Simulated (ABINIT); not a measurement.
# CuO (Tenorite) (Cc) in ABINIT: reference runs

How does CuO (Tenorite) come out in PBE? The cell is run as given and disturbed.

All numbers are computed with ABINIT 10.8.3 (patched build); they aren't measurements. Logs are shortened: lines on timing, memory, paths and dates and some standing lists are left out, and cuts for length are marked. The log counts tension as positive stress, the text compression.

## 1. The structure

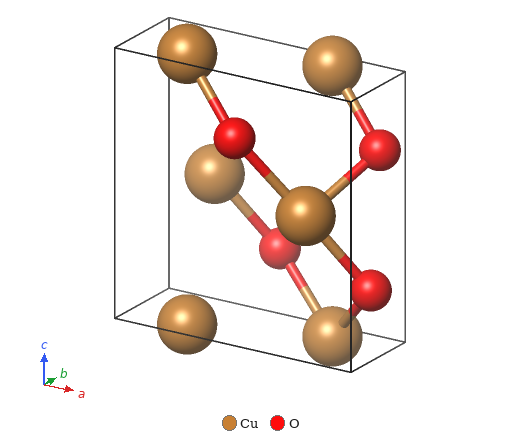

The structure, seen slightly off an axis (copper orange, oxygen red).

## 2. Single point, PBE

Contents of run.abi:

```
# Pseudopotentials
pp_dirpath "./"
pseudos "Cu.GGA_PBE-JTH.xml, O.GGA_PBE-JTH.xml"

# Structure
structure "poscar:POSCAR"
natom 4
chkprim 0
chksymtnons 0
tolsym 1.0e-6

# Plane-wave basis
ecut 26.0
pawecutdg 48.0
pawxcdev 0

# k points
kptopt 1
ngkpt 10 10 5
nshiftk 1
shiftk 0.0 0.0 0.0

# Exchange and correlation
ixc 11

# Bands and occupations
nband 30
occopt 3
tsmear 0.00183747

# SCF cycle
nstep 100
tolvrs 1.0e-9

# Output
iomode 3
prtwf 0
prteig 0
prtebands 0
enunit 1
prtden 1
prtvha 1
prtvclmb 1
prtpot 1
```

Contents of POSCAR:

```
CuO
1.0
    2.3446500000     -1.7134000000      0.0000000000
    2.3446500000      1.7134000000      0.0000000000
   -0.8605543552      0.0000000000      5.0594363927
Cu O
2 2
Direct
    0.4968000000      0.0032000000      0.5000000000  Cu
    0.0032000000      0.4968000000      0.0000000000  Cu
    0.4056000000      0.5714000000      0.7537000000  O
    0.5714000000      0.4056000000      0.2537000000  O
```

Potentials or basis: JTH PAW PBE v2.0.

Command:

```console
$ mpirun --bind-to none -np 4 abinit run.abi > log 2>&1
```

run.abo:

```text
.Version 10.8.3 of ABINIT
 Symmetries : space group Cc (#  9); Bravais mC (1-face-center monocl.)
================================================================================
 Values of the parameters that define the memory need of the present run
     intxc =       0    ionmov =       0      iscf =      17    lmnmax =      18
     lnmax =       6     mgfft =      48  mpssoang =       3    mqgrid =    3001
     natom =       4  nloc_mem =       2    nspden =       1   nspinor =       1
    nsppol =       1      nsym =       2    n1xccc =       1    ntypat =       2
    occopt =       3   xclevel =       2
       mpw =        1751          nfft =       34992          nkpt =         141
Pmy_natom=         1
 PAW method is used; the additional fine FFT grid is defined by:
   mgfftf=        64    nfftf =     82944
================================================================================
================================================================================

--------------------------------------------------------------------------------
------------- Echo of variables that govern the present computation ------------
--------------------------------------------------------------------------------
 -outvars: echo values of preprocessed input variables --------
            acell      1.0000000000E+00  1.0000000000E+00  1.0000000000E+00 Bohr
              amu      6.35460000E+01  1.59994000E+01
          chkprim           0
      chksymtnons           0
             ecut      2.60000000E+01 Hartree
           enunit           1
                       outvar_i_n : Printing only first  50 k-points.
              ixc          11
                       outvar_i_n : Printing only first  50 k-points.
         kptrlatt       10    0    0      0   10    0      0    0    5
          kptrlen      4.84913173E+01
            natom           4
            nband          30
            ngfft          27      27      48
          ngfftdg          36      36      64
             nkpt         141
            nstep         100
             nsym           2
           ntypat           2
                       prtocc : prtvol=0, do not print more k-points.
           occopt           3
        pawecutdg      4.80000000E+01 Hartree
         pawxcdev           0
        prtebands           0
           prteig           0
           prtpot           1
         prtvclmb           1
           prtvha           1
            prtwf           0
            rprim      4.4307463611E+00 -3.2378567441E+00  0.0000000000E+00
                       4.4307463611E+00  3.2378567441E+00  0.0000000000E+00
                      -1.6262120478E+00  0.0000000000E+00  9.5609491337E+00
          spgroup           9
           tolsym      1.00000000E-06
           tolvrs      1.00000000E-09
           tsmear      1.83747000E-03 Hartree
            typat      1  1  2  2
           useylm           1
                       outvars : Printing only first  50 k-points.
           xangst      7.4204782240E-01 -8.4573424000E-01  2.5297181963E+00
                       1.1723250000E+00  8.4573424000E-01  0.0000000000E+00
                       1.6421232325E+00  2.8408172000E-01  3.8132972092E+00
                       2.0724004101E+00 -2.8408172000E-01  1.2835790128E+00
            xcart      1.4022671567E+00 -1.5982060889E+00  4.7804745668E+00
                       2.2153731806E+00  1.5982060889E+00  0.0000000000E+00
                       3.1031631744E+00  5.3683664818E-01  7.2060873620E+00
                       3.9162691983E+00 -5.3683664818E-01  2.4256127952E+00
             xred      4.9680000000E-01  3.2000000000E-03  5.0000000000E-01
                       3.2000000000E-03  4.9680000000E-01  0.0000000000E+00
                       4.0560000000E-01  5.7140000000E-01  7.5370000000E-01
                       5.7140000000E-01  4.0560000000E-01  2.5370000000E-01
            znucl       29.00000    8.00000

================================================================================

 chkinp: Checking input parameters for consistency.

================================================================================
== DATASET  1 ==================================================================

--- !DatasetInfo
iteration_state: {dtset: 1, }
dimensions: {natom: 4, nkpt: 141, mband: 30, nsppol: 1, nspinor: 1, nspden: 1, mpw: 1751, }
cutoff_energies: {ecut:  26.0, pawecutdg:  48.0, }
electrons: {nelect:   5.00000000E+01, charge:   0.00000000E+00, occopt:   3.00000000E+00, tsmear:   1.83747000E-03, }
meta: {optdriver: 0, ionmov: 0, optcell: 0, iscf: 17, paral_kgb: 0, }
...

 Exchange-correlation functional for the present dataset will be:
  GGA: Perdew-Burke-Ernzerhof functional - ixc=11
  J.P.Perdew, K.Burke, M.Ernzerhof, PRL 77, 3865 (1996)

 Real(R)+Recip(G) space primitive vectors, cartesian coordinates (Bohr,Bohr^-1):
 R(1)=  4.4307464 -3.2378567  0.0000000  G(1)=  0.1128478 -0.1544231  0.0191942
[... 96 lines left out ...]
- [ -1.24219778E-02,  -6.94400172E-03,   4.81561050E-03, ]
- [ -1.24219778E-02,   6.94400172E-03,   4.81561050E-03, ]
- [  1.24219778E-02,  -5.81903191E-03,  -4.81561050E-03, ]
- [  1.24219778E-02,   5.81903191E-03,  -4.81561050E-03, ]
force_length_stats: {min:   1.45381144E-02, max:   1.50238077E-02, mean:   1.47809610E-02, }
...

 Integrated electronic density in atomic spheres:
 ------------------------------------------------
 Atom  Sphere_radius  Integrated_density
    1        2.00090         17.30976795
    2        2.00090         17.30976795
    3        1.41465          4.52165025
    4        1.41465          4.52165025

================================================================================

 ----iterations are completed or convergence reached----

 Mean square residual over all n,k,spin=   48.571E-09; max=  10.999E-05
 reduced coordinates (array xred) for    4 atoms
       0.496800000000      0.003200000000      0.500000000000
       0.003200000000      0.496800000000      0.000000000000
       0.405600000000      0.571400000000      0.753700000000
       0.571400000000      0.405600000000      0.253700000000
 rms dE/dt=  6.1392E-02; max dE/dt=  7.7543E-02; dE/dt below (all hartree)
    1       0.032575564575      0.077542930203     -0.066219603595
    2       0.077542930203      0.032575564575     -0.066219603595
    3      -0.073859210278     -0.036176826843      0.066265550357
    4      -0.036176826843     -0.073859210278      0.066265550357

 cartesian coordinates (angstrom) at end:
    1      0.74204782240000    -0.84573424000000     2.52971819635000
    2      1.17232500000000     0.84573424000000     0.00000000000000
    3      1.64212323248576     0.28408172000000     3.81329720917799
    4      2.07240041008576    -0.28408172000000     1.28357901282799

 cartesian forces (hartree/bohr) at end:
    1     -0.01242197780891    -0.00694400172425     0.00481561049663
    2     -0.01242197780891     0.00694400172425     0.00481561049663
    3      0.01242197780891    -0.00581903191100    -0.00481561049663
    4      0.01242197780891     0.00581903191100    -0.00481561049663
 frms,max,avg= 8.5349435E-03 1.2421978E-02  -4.653E-06  0.000E+00 -3.194E-06 h/b

 cartesian forces (eV/Angstrom) at end:
    1     -0.63876378151252    -0.35707492546207     0.24762864806547
    2     -0.63876378151252     0.35707492546207     0.24762864806547
    3      0.63876378151252    -0.29922665177720    -0.24762864806547
    4      0.63876378151252     0.29922665177720    -0.24762864806547
 frms,max,avg= 4.3888444E-01 6.3876378E-01  -2.392E-04  0.000E+00 -1.643E-04 e/A
 length scales=  1.000000000000  1.000000000000  1.000000000000 bohr
              =  0.529177210544  0.529177210544  0.529177210544 angstroms
 Fermi (or HOMO) energy (eV) =   5.66794   Average Vxc (eV)= -11.43657
 Eigenvalues (   eV  ) for nkpt= 141  k points:
 kpt#   1, nband= 30, wtk=  0.00200, kpt=  0.0000  0.0000  0.0000 (reduced coord)
-106.94271 -106.94204  -64.47152  -64.47128  -64.44483  -64.43585  -64.03162  -64.03113
 -14.28947  -12.97598   -2.49784    0.11116    0.47069    2.27824    2.35470    2.42341
   2.62248    2.90003    2.97922    3.15057    3.35539    3.46123    3.54266    4.02193
   5.88008    6.58622    7.34234   11.65942   13.78192   18.96057
 prteigrs : prtvol=0 or 1, do not print more k-points.

--- !EnergyTerms
iteration_state     : {dtset: 1, }
comment             : Components of total free energy in Hartree
kinetic             :  3.68932184011973E+01
hartree             :  1.04339911163151E+02
xc                  : -1.13047470977691E+01
Ewald energy        : -2.48309193486708E+02
psp_core            :  1.52386630824103E+01
local_psp           : -2.62950812088948E+02
PAW spherical_terms : -6.20535180483550E+01
internal            : -4.28146478075021E+02
'-kT*entropy'       : -7.03458021713612E-04
total_energy        : -4.28147181533043E+02
total_energy_eV     : -1.16504783268238E+04
...

--- !EnergyTermsDC
iteration_state     : {dtset: 1, }
comment             : '"Double-counting" decomposition of free energy'
band_energy         : -4.34892720455222E+01
Ewald energy        : -2.48309193486708E+02
psp_core            :  1.52386630824103E+01
xc_dc               : -1.01003979463901E+02
PAW spherical_terms : -5.05826977768329E+01
internal            : -4.28146479690554E+02
'-kT*entropy'       : -7.03458021713612E-04
total_energy_dc     : -4.28147183148575E+02
total_energy_dc_eV  : -1.16504783707846E+04
...

--- !EnergyTermsWithPAWCore
iteration_state     : {dtset: 1, }
comment             : 'Components of total free energy, including PAW core contributions'
Total energy        : -3.46041777550840E+03
Total energy DC     : -3.46041777712394E+03
Total energy (eV)   : -9.41627646618176E+04
Total energy DC (eV): -9.41627647057784E+04
...

 Cartesian components of stress tensor (hartree/bohr^3)
  sigma(1 1)= -1.80750483E-04  sigma(3 2)=  0.00000000E+00
  sigma(2 2)= -2.16737443E-04  sigma(3 1)=  6.04100945E-05
  sigma(3 3)= -1.63007504E-04  sigma(2 1)=  0.00000000E+00

-Cartesian components of stress tensor (GPa)         [Pressure=  5.4968E+00 GPa]
- sigma(1 1)= -5.31786281E+00  sigma(3 2)=  0.00000000E+00
- sigma(2 2)= -6.37663571E+00  sigma(3 1)=  1.77732634E+00
- sigma(3 3)= -4.79584634E+00  sigma(2 1)=  0.00000000E+00

== END DATASET(S) ==============================================================
================================================================================

 -outvars: echo values of variables after computation  --------
            acell      1.0000000000E+00  1.0000000000E+00  1.0000000000E+00 Bohr
           etotal     -4.2814718315E+02
            fcart     -1.2421977809E-02 -6.9440017242E-03  4.8156104966E-03
                      -1.2421977809E-02  6.9440017242E-03  4.8156104966E-03
                       1.2421977809E-02 -5.8190319110E-03 -4.8156104966E-03
                       1.2421977809E-02  5.8190319110E-03 -4.8156104966E-03
            rprim      4.4307463611E+00 -3.2378567441E+00  0.0000000000E+00
                       4.4307463611E+00  3.2378567441E+00  0.0000000000E+00
                      -1.6262120478E+00  0.0000000000E+00  9.5609491337E+00
           strten     -1.8075048296E-04 -2.1673744258E-04 -1.6300750383E-04
                       0.0000000000E+00  6.0410094511E-05  0.0000000000E+00
           xangst      7.4204782240E-01 -8.4573424000E-01  2.5297181963E+00
                       1.1723250000E+00  8.4573424000E-01  0.0000000000E+00
                       1.6421232325E+00  2.8408172000E-01  3.8132972092E+00
                       2.0724004101E+00 -2.8408172000E-01  1.2835790128E+00
             xred      4.9680000000E-01  3.2000000000E-03  5.0000000000E-01
                       3.2000000000E-03  4.9680000000E-01  0.0000000000E+00
                       4.0560000000E-01  5.7140000000E-01  7.5370000000E-01
                       5.7140000000E-01  4.0560000000E-01  2.5370000000E-01
 Calculation completed.
```

Run time: 85 s. Hardware: 4 MPI ranks of Arm Neoverse V2, shared host; peak memory 0.56 GiB.

Results:

| Property | Result |
| --- | --- |
| Free energy | -11650.4784 eV |
| Pressure | 5.5 GPa |
| Largest force | 0.773 eV/Å |
| Band gap on the k mesh | none (metal or under the smearing width) |
| Valence electrons inside the program's atomic spheres | Cu 17.31; O 4.52 |

Forces in eV/Å, atoms in the order of the input:
```
Cu  -0.639 -0.357  0.248
Cu  -0.639  0.357  0.248
O    0.639 -0.299 -0.248
O    0.639  0.299 -0.248
```

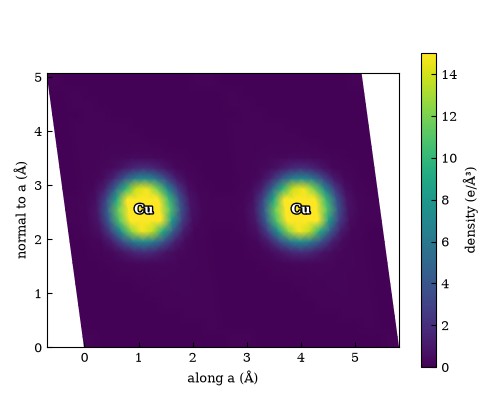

Electron density as the program wrote it (valence pseudo-density with compensation charges) in the ac plane at y = 0.003 (fractional), which holds Cu.

Caveat: the run has no spin polarisation, though such a crystal can be magnetic; semilocal functionals often make such compounds metallic where correlation or magnetic order opens a gap, which also shifts bond lengths.

(Continued in part 2 of 2.)
